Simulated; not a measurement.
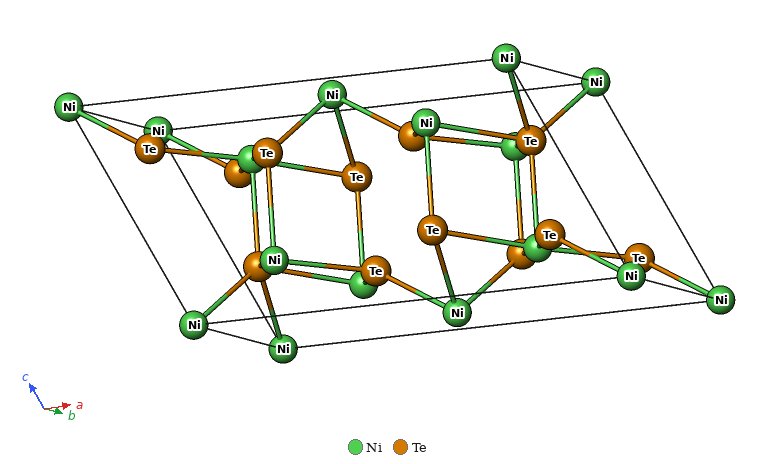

The crystal in a ball-and-stick representation, seen from a general direction. The outline marks the conventional unit cell.

A stick is drawn for Ni–Te up to 3.35 Å (cut-off distances).

Q: Work out the formula from the picture.

A: Ni$_{3}$Te$_{4}$. The cell holds 6 Ni, 8 Te, counting shared atoms by their share.

Q: Which Bravais lattice does it have?

A: Base-centred monoclinic.

Q: What is the Hermann-Mauguin symbol of the space group?

A: C2/m (No. 12), with Ni on 2a, Ni on 4i, Te on 4i and Te on 4i.

Q: Does the bonding give isolated units, chains, sheets or a framework?

A: The bonds build a three-dimensional framework.

Origin of the cell: a structure listed in the Materials Project. The cell was then strained or its atoms displaced on purpose. It was set up as input for a calculation with the program.

Time and hardware: the PBE fixed-volume relaxation behind this (7 atoms in its input) was stopped at its time limit after 4.6 min of wall time on 2 threads of Arm Neoverse V1. The host was shared, so the time is rough. The program was a development build.
